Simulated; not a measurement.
## Run report: BN, geometry relaxation

System: BN (R3m, 2 atoms in the cell).
Method: DFT r2SCAN+D3(BJ), scalar-relativistic, plane waves, PAW, no spin polarisation.

The structure derives from a Materials Project entry.

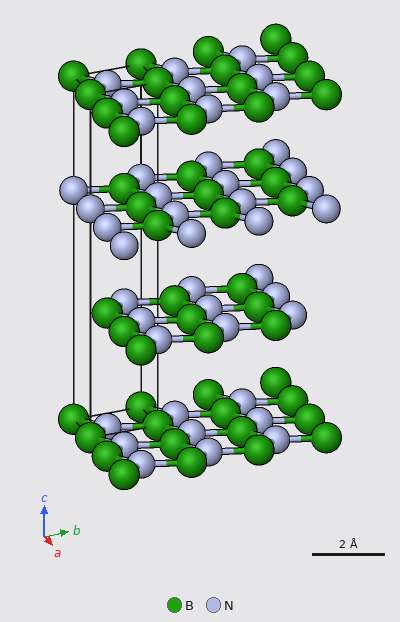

Fig. 1: The input geometry (ball-and-stick view of the cell 3 times as large as that of the calculation, set on its symmetry axes, repeated 3 × 3 × 1, seen slightly off an axis).

Key numbers:

```tsv
quantity	value
outcome	converged
space group (tolerance 0.01 Å)	R3m (160)
electrons treated	8
free energy	−544.2616 eV
Fermi energy	4.626 eV
gap on the k-point mesh	4.76 eV
pressure	0.00 GPa
final volume	17.71 Å³
largest force (length of the vector) at the end	under 0.001 eV/Å
final cell	a = 3.581 Å, b = 3.581 Å, c = 3.581 Å, α = 40.82°, β = 40.82°, γ = 40.82°
hardware	1 thread of Intel Xeon (Sapphire Rapids), 64 GiB of memory available, shared host
wall time	18 s
peak memory	0.42 GiB
```

Notes:

Notes on the run: the dispersion correction has no parameters fitted for this combination and takes those fitted for r2SCAN with other terms.

Input file:
```yaml
crystal:
  lattice:
    - [1.2489145767, 0.7210611671, 3.2786199913]
    - [-1.2489145767, 0.7210611671, 3.2786199913]
    - [0.0, -1.4421223342, 3.2786199913]
  atoms:
    - { symbol: B, position: [0.9996790724, 0.9996790724, 0.9996790724] }
    - { symbol: "N", position: [0.3327539276, 0.3327539276, 0.3327539276] }
basis:
  ecutwfc: 500
kpoints:
  mp_grid: { grid: [12, 12, 12] }
hamiltonian:
  xc: r2scan
  dispersion: d3bj
scf:
  occupations: { method: fixed }
output:
  forces: true
  stress: true
  eigenvalues: true
  write_density: true
  write_potential: true
  elf: true
  volumetric_format: npy
relax:
  adjacent_minimum: "off"
  f_tol: 0.001
  max_steps: 60
  cell: { stress_tol: 0.01 }
```

Command:
```bash
dft run input.yaml --threads 1 --pin off --max-ram 2560MiB --backend cpu --events-out ev --progress --plain --runs-dir out
```

What the program printed:
```
Warning: the engine holds no damping parameters fitted to this dispersion correction and functional, so the run takes those fitted to r2scan beside the three-body term, which d3bj leaves out (hamiltonian.dispersion, under Limitations)
basis.fft_grid_basis auto: the FFT boxes are laid along the combinations [[1, -1, 0], [0, 1, 0], [0, -1, 1]] of the cell's own vectors, 2.498, 3.582 and 2.498 Å long. The dense box has 20×27×20 points. Along the cell's own vectors, as sized, it would have 27×27×27, 1.82 times as many. Of the 6 symmetry operations that the crystal satisfies within crystal.symmetry.tolerance (time reversal apart; of a slab, those that keep its plane) the dense box along the cell's own vectors carries 6, and the one as laid loses 4 of those. basis.fft_grid_basis: typed keeps the cell's own vectors: state it where this run's energies or levels are differenced outside the engine with another run's, or held beside a run that keeps those vectors. Those combinations have planes normal to reciprocal vector 3, as the cell's own vectors have. Each planar average written beside output.write_density, output.write_potential has a row for each plane of the box: 20. The volumetric files lie along those combinations, not along the cell's own vectors: a cube or XSF file states them, and fields.json those of NumPy files.
Engine: dft, x86_64-unknown-linux-gnu
Pseudopotentials: kind: paw
Pseudopotential: B, paw, valence charge 3, recommended cutoff 500 eV (meta_gga), B.paw
Pseudopotential: N, paw, valence charge 5, recommended cutoff 500 eV (meta_gga), N.paw
Functional definition: r2SCAN
  parameter k0 = 0.174
  parameter k1 = 0.065
  parameter a1 = 4.9479
  exchange = r2scan_x(k0 = k0, k1 = k1, a1 = a1)
  correlation = r2scan_c
Crystal: 2 atoms, lattice volume = 17.715 Å³
Basis set: ecut = 500 eV, 449 PW (Γ), FFT grids on a1−a2, a2, −a2+a3, exchange–correlation on 80×108×80 points (64 copies of the dense FFT grid, shifted against one another)
Bands: 8, of which v1, the nominal top of the filled ones, is band 4 counted from 1 (3 counted from 0)
Symmetry: 6 space group operations
Space group: R3m (ITA 160), of the structure as read, at distance tolerance 2.6e-5 Å
k-points: 189 of 1728 (time reversal used)
Non-local potential: B, projectors of the file, l = 0: 2, l = 1: 2, l = 2: 1
Non-local potential: N, projectors of the file, l = 0: 2, l = 1: 2, l = 2: 1
PAW form: soft (Blöchl's): semilocal exchange-correlation on the pseudo side does not see the compensation charge
PAW frozen core: B, regenerated for the run's functional (the file was generated under x = pbe(κ = 0.804, μ = 0.2195149727645171), c = pbe(β = 0.06672455060314922))
PAW frozen core: N, regenerated for the run's functional (the file was generated under x = pbe(κ = 0.804, μ = 0.2195149727645171), c = pbe(β = 0.06672455060314922))
PAW one-centre angular grid: B, 302 points (default); XC on 160 Gauss nodes
PAW one-centre angular grid: N, 302 points (default); XC on 160 Gauss nodes
Initial density: superposition of atomic densities (neutral atoms: chi_scale 0, normalization atom), corrected by the library's trained network
Initial wavefunctions: pseudopotential atomic-orbital guess
Functional: x = r2scan, c = r2scan; τ floored in thin density (d = 2e-4 eV/Å³)
SCF iter   1: F=—  HF=-544.195873 eV  |F-HF|=—  |Δ(HF+E_count)|=         —  Δρ=8.61e-3  dr2=9.48e-3  dr2_τ=3.49e-1  ethr=1.77e-3  ⟨swp⟩=4.9  Hψ=9561  notcnv=0  defer=254
preconditioner: auto → none  [insulator: Δε(μ)=4.783 eV  Ē_g=19.868 eV  n_scr=2 (ndim 8)  ℏωp=25.0 eV  f_vac=0.000  ε∞_Penn≈2.6]
SCF iter   2: F=—  HF=-544.261673 eV  |F-HF|=—  |Δ(HF+E_count)|=   6.58e-2  Δρ=5.16e-3  dr2=2.02e-3  dr2_τ=1.54e-4  ethr=1.18e-4  ⟨swp⟩=2.0  Hψ=4166  notcnv=0  defer=370
SCF iter   3: F=—  HF=-544.261563 eV  |F-HF|=—  |Δ(HF+E_count)|=   1.10e-4  Δρ=9.41e-4  dr2=1.15e-4  dr2_τ=5.37e-5  ethr=2.52e-5  ⟨swp⟩=3.1  Hψ=2665  notcnv=0  defer=371
SCF iter   4: F=—  HF=-544.261552 eV  |F-HF|=—  |Δ(HF+E_count)|=   1.15e-5  Δρ=2.86e-4  dr2=1.08e-5  dr2_τ=9.05e-7  ethr=1.44e-6  ⟨swp⟩=2.3  Hψ=2380  notcnv=0  defer=367
SCF iter   5: F=—  HF=-544.261549 eV  |F-HF|=—  |Δ(HF+E_count)|=   2.45e-6  Δρ=9.83e-5  dr2=9.58e-7  dr2_τ=9.67e-8  ethr=1.34e-7  ⟨swp⟩=2.3  Hψ=2278  notcnv=0  defer=8
SCF iter   6: F=—  HF=-544.261549 eV  |F-HF|=—  |Δ(HF+E_count)|=   3.33e-7  Δρ=3.82e-5  dr2=1.67e-7  dr2_τ=4.19e-9  ethr=1.25e-9  ⟨swp⟩=9.9  Hψ=11000  notcnv=0
SCF iter   7: F=-544.261549 eV  HF=-544.261549 eV  |F-HF|=5.26e-10  |Δ(HF+E_count)|=   2.16e-8  Δρ=7.64e-6  dr2=6.75e-9  dr2_τ=1.44e-10  ethr=1.25e-9  ⟨swp⟩=7.4  Hψ=6851  notcnv=0
SCF 1 converged in 7 iterations: F = -544.261549 eV  dr2 = 6.75e-9
  greatest PAW one-centre occupation: 0.806 electrons in one spin orbital (limit 2), on the N atom at site 1 (counted from 0), in its partial waves of l = 0
relax step   1: F+E_penalty+E_count = -544.26154946 eV  Δ(F+E_penalty+E_count) = +0.000e0 eV  max|allowed force component| = 3.640e-4 eV/Å  Δτ_max = 0.0000 Å  P = -0.000 GPa  Ω = 17.715 Å³  (7 SCF iters, dr2 threshold 1.00e-7 eV, accepted)
Crystal: 2 atoms, lattice volume = 17.711 Å³
Initial density: handed on by an earlier stage of this run
Initial wavefunctions: those handed on with the density
iter 1 solved again at ethr=3.09e-9 eV; its pass at ethr=3.10e-3 eV (dr2=2.47e-7 eV) is discarded
SCF iter   1: F=—  HF=-544.261551 eV  |F-HF|=—  |Δ(HF+E_count)|=         —  Δρ=2.97e-5  dr2=2.00e-7  dr2_τ=2.53e-7  ethr=3.09e-9  ⟨swp⟩=2.0  Hψ=11088  notcnv=0
preconditioner: auto → none  [insulator: Δε(μ)=4.760 eV  Ē_g=19.865 eV  n_scr=2 (ndim 8)  ℏωp=25.0 eV  f_vac=0.000  ε∞_Penn≈2.6]
SCF iter   2: F=—  HF=-544.261551 eV  |F-HF|=—  |Δ(HF+E_count)|=   5.22e-7  Δρ=1.59e-5  dr2=2.78e-8  dr2_τ=3.51e-9  ethr=2.50e-9  ⟨swp⟩=2.0  Hψ=2268  notcnv=0
SCF iter   3: F=—  HF=-544.261551 eV  |F-HF|=—  |Δ(HF+E_count)|=   1.68e-8  Δρ=4.74e-6  dr2=3.03e-9  dr2_τ=5.48e-10  ethr=3.48e-10  ⟨swp⟩=2.1  Hψ=2289  notcnv=0
SCF iter   4: F=-544.261551 eV  HF=-544.261551 eV  |F-HF|=1.03e-11  |Δ(HF+E_count)|=   1.73e-9  Δρ=1.09e-6  dr2=1.13e-10  dr2_τ=1.87e-11  ethr=7.34e-12  ⟨swp⟩=8.3  Hψ=9803  notcnv=0
SCF 2 converged in 4 iterations: F = -544.261551 eV  dr2 = 1.13e-10
relax step   2: F+E_penalty+E_count = -544.26155106 eV  Δ(F+E_penalty+E_count) = -1.606e-6 eV  max|allowed force component| = 6.071e-6 eV/Å  Δτ_max = 0.0000 Å  P = -0.001 GPa  Ω = 17.711 Å³  energy of the carried Pulay correction = +1.287e-6 eV  (4 SCF iters, dr2 threshold 5.87e-10 eV, accepted)
Initial wavefunctions: pseudopotential atomic-orbital guess (no wavefunctions were taken with the density)
iter 1 solved again at ethr=7.93e-8 eV; its pass at ethr=3.10e-3 eV (dr2=6.35e-6 eV) is discarded
SCF iter   1: F=—  HF=-544.261551 eV  |F-HF|=—  |Δ(HF+E_count)|=         —  Δρ=1.17e-6  dr2=1.34e-10  dr2_τ=1.89e-11  ethr=7.93e-8  ⟨swp⟩=3.2  Hψ=13650  notcnv=0  defer=355
eigensolver tolerance schedule: the retry pair's looser diagonalisation over-reported the residual by 47444.90 of it (diagonalisation noise at an unbounded share of the residual, at the tolerance the schedule requests for it); recorded, not acted on — ethr = c·dr2/N_el stays at c = 1.0e-1
SCF iter   2: F=—  HF=-544.261550 eV  |F-HF|=—  |Δ(HF+E_count)|=   4.85e-7  Δρ=4.21e-7  dr2=1.32e-11  dr2_τ=4.21e-12  ethr=1.67e-12  ⟨swp⟩=3.0  Hψ=2676  notcnv=0  defer=251
SCF iter   3: F=—  HF=-544.261550 eV  |F-HF|=—  |Δ(HF+E_count)|=  1.66e-11  Δρ=2.40e-7  dr2=3.37e-12  dr2_τ=5.92e-13  ethr=1.65e-13 (applied; sched 1.00e-12)  ⟨swp⟩=3.0  Hψ=2322  notcnv=0  defer=251
SCF iter   4: F=—  HF=-544.261550 eV  |F-HF|=—  |Δ(HF+E_count)|=  7.39e-12  Δρ=9.71e-8  dr2=8.25e-13  dr2_τ=5.81e-14  ethr=4.21e-14 (applied; sched 1.00e-12)  ⟨swp⟩=2.9  Hψ=2320  notcnv=0  defer=251
SCF iter   5: F=-544.261550 eV  HF=-544.261550 eV  |F-HF|=1.14e-13  |Δ(HF+E_count)|=  9.09e-13  Δρ=2.38e-8  dr2=7.85e-14  dr2_τ=3.93e-15  ethr=1.00e-12  ⟨swp⟩=7.2  Hψ=7726  notcnv=0
SCF 3 converged in 5 iterations: F = -544.261550 eV  dr2 = 7.85e-14
relax step   3: F+E_penalty+E_count = -544.26155033 eV  Δ(F+E_penalty+E_count) = +7.378e-7 eV  max|allowed force component| = 6.439e-6 eV/Å  Δτ_max = 0.0000 Å  P = -0.001 GPa  Ω = 17.711 Å³  stress off target by 6.95e-3 GPa  SCF on the basis re-selected at this cell (its energy is not comparable with the rows above)  (5 SCF iters)
```

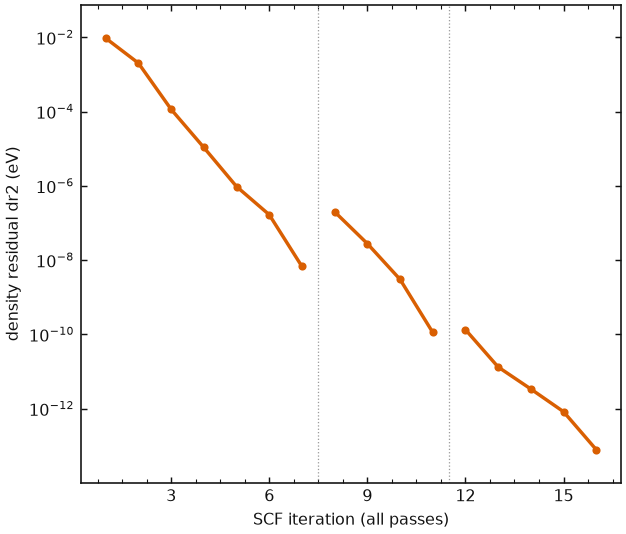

Fig. 2: Convergence of the self-consistent field: density residual dr2 against the SCF iteration. The dotted lines part the SCF passes of the relaxation: geometry steps, rejected trials and re-solves on a re-selected basis. The passes take 7, 4 and 5 iterations.

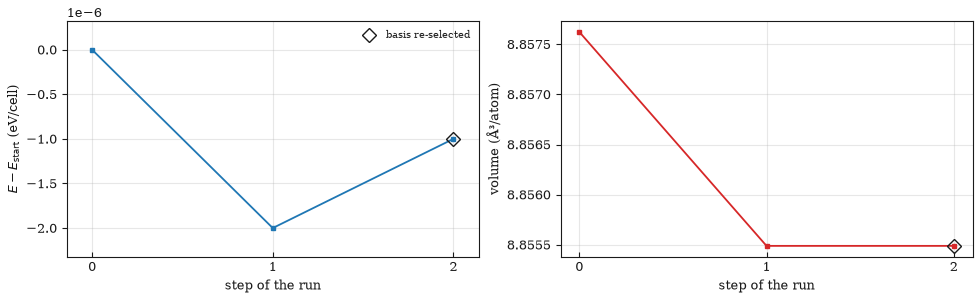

Fig. 3: Progress of the relaxation, step by step (the first geometry is step 0 here and step 1 in the log). The atoms keep their places relative to the cell (all moves are under 0.005 Å). The space group stays R3m (No. 160). Over 1 geometry step the energy falls by next to nothing (0.0 meV per cell of the calculation). Largest force component: 0.00036 eV/Å at the start, under 0.0001 eV/Å at the end. Pressure: 0.00 GPa at the start and 0.00 GPa at the end. A last SCF at the same geometry on a re-selected plane-wave basis shifts the energy by +0.0 meV per cell of the calculation. (Atoms are counted from 1 in the order of the input.)

```
basis re-selected at this cell: Δ(F+E_penalty+E_count) = +7.378e-7 eV, ΔP = -0.000 GPa vs the last step (what re-selecting the basis moved, of the pressure what is left beyond the Pulay correction that the steps carried, after the strain that the cell walked since its last selection, with what the two solves' SCF thresholds leave and, on support functions, any second-order correction that the steps lacked; it is no measure of the basis error at this ecutwfc). This SCF's stress stands 6.95e-3 GPa from its target on what of the cell is left free (relax.cell.stress_tol is 1.00e-2 GPa) and its largest allowed force component is 6.44e-6 eV/Å (relax.f_tol is 1.00e-3 eV/Å): within both
SCF converged after 5 iterations
Free energy (F): -544.261550 eV
Harris-Foulkes:  -544.261550 eV  (|F-HF|=1.14e-13)
Internal energy: -544.261550 eV  (E = F + TS)
E sigma→0 (E₀):  -544.261550 eV
Fermi energy:    4.626044 eV
--- Per-component energies (eV) ---
  E_band       = -22.606199
  E_kinetic    = 183.929340
  E_local      = -340.143076  (includes V_loc(G=0)·N_el)
  E_nonlocal   = 57.117064
  E_hartree    = 109.573383
  E_xc         = -91.097506
  E_vxc        = -126.318078  (∫ρ·V_xc dr)
  E_paw        = -209.864927  (= ΣΔE_a)
  E_vpaw       = -23.554376  (= ΣTr[D̂ρ^β])
  E_aug_tail   = 0.000022  (compensation charges beyond the density's cutoff)
  E_vtau       = 7.216139  (kinetic-family band-sum trace: ∫τ·v_τ [+ j·A + Jᵃ·Aᵃ] dr)
  E_ewald      = -253.588132
  E_disp       = -0.139711  (pairwise vdW)
  E_core_change = -0.048007  (= ΣΔE_core)
  E_smearing   = -0.000000  (= −TS)
  E_closure    = -0.000000  (closes the sum)
  Σ components = -544.261550   (vs F -544.261550, Δ=0.00e0)
--- Forces (eV/Å), atoms counted from 1 ---
  atom   1  B      0.00000000     0.00000000     0.00000446
  atom   2  N     -0.00000000    -0.00000000    -0.00000841
  max |Σ_I F_I| component: 3.95e-6 eV/Å
--- Stress (GPa, compression-positive) ---
        0.002149       0.000000      -0.000000
        0.000000       0.002149       0.000000
       -0.000000       0.000000      -0.006946
  P = ⅓ Tr σ = -0.0009 GPa (-0.009 kbar)
--- Band table (eV; the first three rows and the last of 189) ---
  k-point 0: bands = ["-14.1962", "0.4755", "3.3415", "3.3415", "10.3772", "17.2001", "17.2001", "19.1110"]
  k-point 1: bands = ["-14.0516", "0.6275", "2.7417", "3.0743", "10.6747", "17.1337", "17.8238", "18.5766"]
  k-point 2: bands = ["-13.6263", "1.0522", "1.2641", "2.4219", "11.4522", "16.9542", "17.2176", "19.5245"]
  k-point 188: bands = ["-13.8793", "-1.8162", "3.3174", "3.3174", "15.8888", "17.1053", "17.1053", "17.9070"]
--- Relaxed structure (2 steps of the walk, 2 accepted, 1 SCFs on fresh bases) ---
  F+E_penalty+E_count = -544.26155033 eV   max|allowed force component| = 6.439e-6 eV/Å   (the final SCF, on the basis selected at the relaxed cell)
  cell:  # Å, volume = 17.7110 Å³
    - [1.2489196255562285, 0.7210640820110952, 3.277803105074636]
    - [-1.2489196255562285, 0.7210640820110952, 3.277803105074636]
    - [1.3451291205279347e-33, -1.4421281640221904, 3.277803105074636]
  atoms:
    - { symbol: B, position: [0.9996808534451258, 0.9996808534451258, 0.9996808534451258] }
    - { symbol: N, position: [0.3327521465548742, 0.3327521465548742, 0.3327521465548742] }
```

Trajectory as extended XYZ (Å, eV, eV/Å), 3 frames, from step=1 to step=3:
```
2
Lattice="1.2489 0.7211 3.2786 -1.2489 0.7211 3.2786 0.0000 -1.4421 3.2786" Properties=species:S:1:pos:R:3:forces:R:3 step=1 energy=-544.26155 pressure_GPa=-0.00
B     0.0000    0.0000    9.8327    0.0000   0.0000   0.0003
N     0.0000    0.0000    3.2729    0.0000   0.0000  -0.0004
2
Lattice="1.2489 0.7211 3.2778 -1.2489 0.7211 3.2778 0.0000 -1.4421 3.2778" Properties=species:S:1:pos:R:3:forces:R:3 step=2 energy=-544.26155 pressure_GPa=-0.00
B     0.0000    0.0000    9.8303    0.0000   0.0000   0.0000
N     0.0000    0.0000    3.2721    0.0000   0.0000   0.0000
2
Lattice="1.2489 0.7211 3.2778 -1.2489 0.7211 3.2778 0.0000 -1.4421 3.2778" Properties=species:S:1:pos:R:3:forces:R:3 step=3 energy=-544.26155 pressure_GPa=-0.00
B     0.0000    0.0000    9.8303    0.0000   0.0000   0.0000
N     0.0000    0.0000    3.2721    0.0000   0.0000   0.0000
```

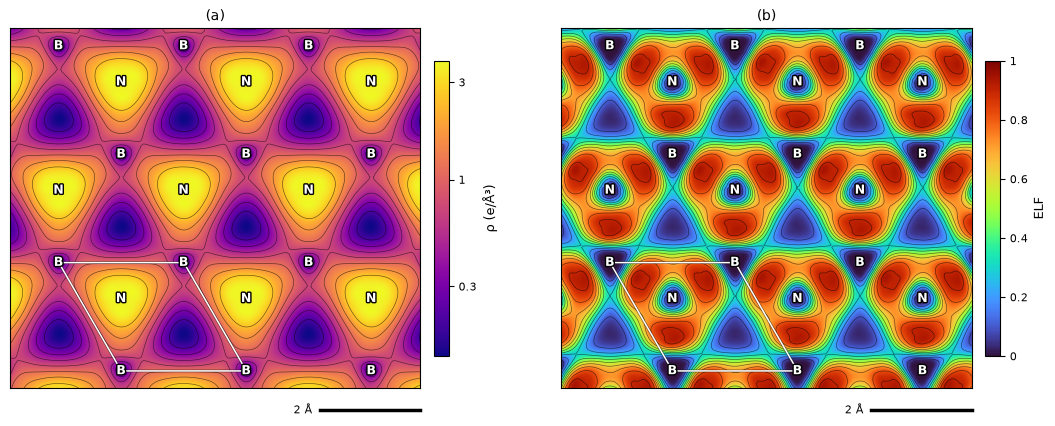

Fig. 4: (a) valence electron density; (b) electron localisation function on the (001) plane of the conventional cell. B–N (1.44 Å): the density is about 1.9 e/Å³ at the midpoint; the ELF peaks at about 0.95 between the atoms, which marks a shared but strongly polarised pair. Away from the nuclei the density in this plane falls to 0.14 e/Å³ at its lowest. The fields are those of the smooth PAW valence density.

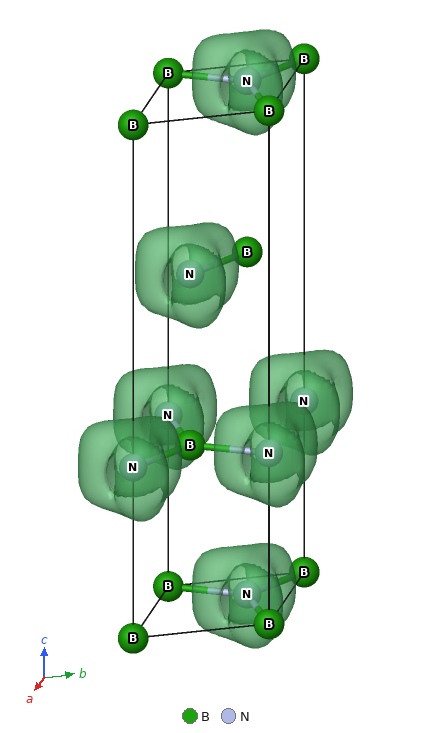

Fig. 5: Isosurface of the electron localisation function at 0.75 (green), seen at an oblique angle. Core shells and regions of very low density are left out. Sticks mark near contacts. The outline is the cell set on symmetry axes. Values along the shortest contacts: B–N (1.44 Å): the ELF peaks at about 0.95 between the atoms (a polar covalent bond).

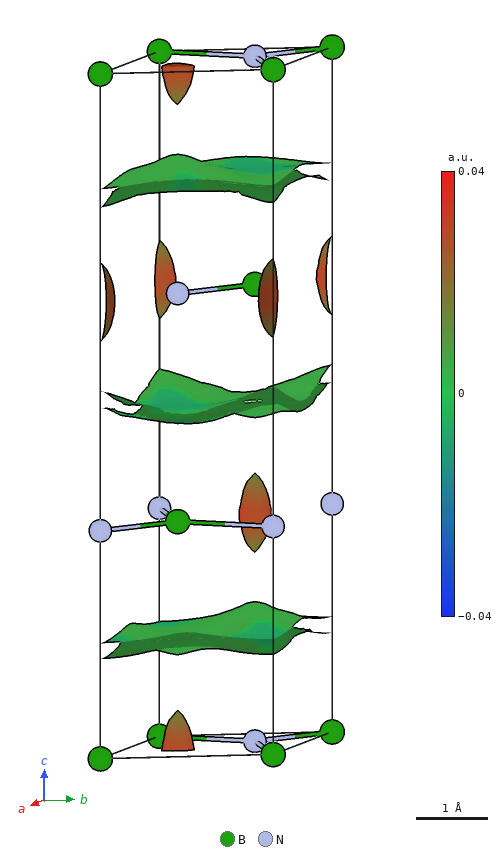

Fig. 6: Non-covalent interaction (NCI) plot: the surface where the reduced density gradient is 0.5, for densities under 0.05 a.u., coloured by sign(λ₂)ρ; seen slightly off an axis. The outline is the cell set on symmetry axes. Sheets between layers or molecules: weak, van der Waals-like contact (green) (×3); inside the ring or cage of B and N: steric crowding (red) (×3).
